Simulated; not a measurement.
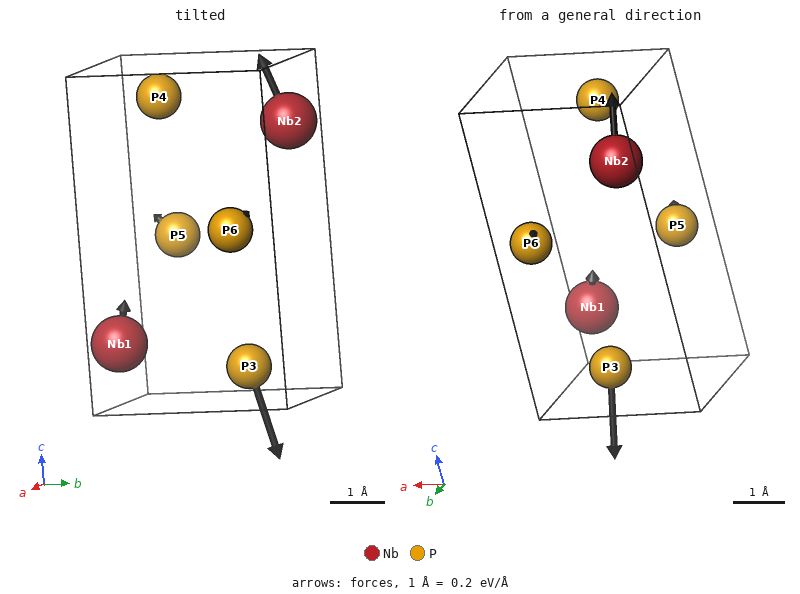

Spheres-only representation of a periodic structure, projected slightly off an axis and from a general direction. The outline marks the cell (the run's own, in a reduced setting). The arrows are the computed forces on the atoms.

System: NbP₂. All computed values are from the program, DFT PBEsol, scalar-relativistic, plane waves, PAW. Settings: an energy cutoff of 420 eV, k-points about 0.13 Å⁻¹ apart, Gaussian smearing of 0.15 eV, no spin polarisation.

Q: Are the atoms in equilibrium?

A: No. The atoms still feel forces of up to about 0.29 eV/Å, far above a usual threshold of 0.01 to 0.03 eV/Å.

Q: Which atom carries the strongest force?

A: P3, about 0.29 eV/Å.

Starting structure: a structure listed in the Materials Project. The cell was then strained or its atoms displaced on purpose. The program was used for an electronic-structure calculation on it.

Cost: the PBEsol single point behind this (6 atoms in its input) took 2.2 min on one thread of Arm Neoverse V2, with a peak memory of 1.2 GiB. The host was shared, so the time is rough. The program was a development build.
